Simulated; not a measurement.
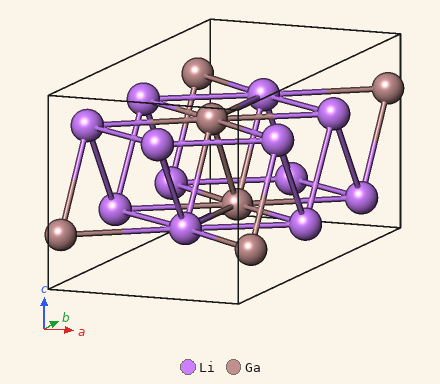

Ball-and-stick representation of a periodic structure, projected slightly off an axis. Thin lines show the conventional unit cell, with boundary atoms drawn in all their periodic places. Cell: a = 4.46 Å, b = 9.37 Å, c = 4.29 Å, α = 90.00°, β = 90.00°, γ = 90.00°.

The model was built from a structure as deposited in the Crystallography Open Database. Earlier steps of the study, as a rule a relaxation of our own, may have changed the cell and positions, so they can lie some per cent off the listed ones. A calculation with the program used it as input.

State composition, symmetry and coordination.

The material is Li2Ga. The symmetry is that of Cmcm (No. 63), on a base-centred orthorhombic lattice. Counting shared atoms by their share gives 8 Li, 4 Ga, or 12 atoms. Numbers of contacts at bonding distance: Li 8 to 9 (mean 8.5) and Ga 9.

Computational set-up: unnamed code, DFT PBEsol, scalar-relativistic, plane waves, PAW, an energy cutoff of 420 eV, k-points about 0.18 Å⁻¹ apart, Gaussian smearing of 0.1 eV, no spin polarisation.

Is the electronic structure metallic or gapped?

No gap: in this calculation bands cross the Fermi level.

Predict the Bader charges.

Li +0.81 e; Ga -1.62 e.

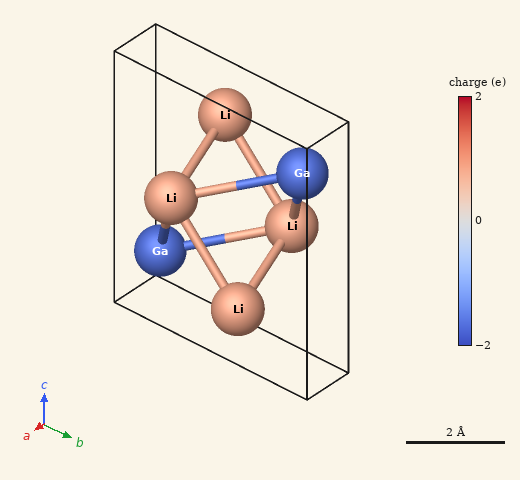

The atoms coloured by those charges. The run's cell of 6 atoms is drawn in a reduced setting, so axes and origin can differ from the first picture.

Does this geometry sit at a stationary point of the energy?

Yes. All forces vanish to within 0.01 eV/Å. The pressure is 0.0 GPa, close to zero.

Run time: the PBEsol single point behind this (6 atoms in its input) took 2.1 min on one thread of Arm Neoverse V2, with a peak memory of 0.94 GiB. Command: `dft run input.yaml --threads 1 --pin off --max-ram 2560MiB --backend cpu --events-out ev --progress --plain --runs-dir out`. The host was shared, and the program was a development build.
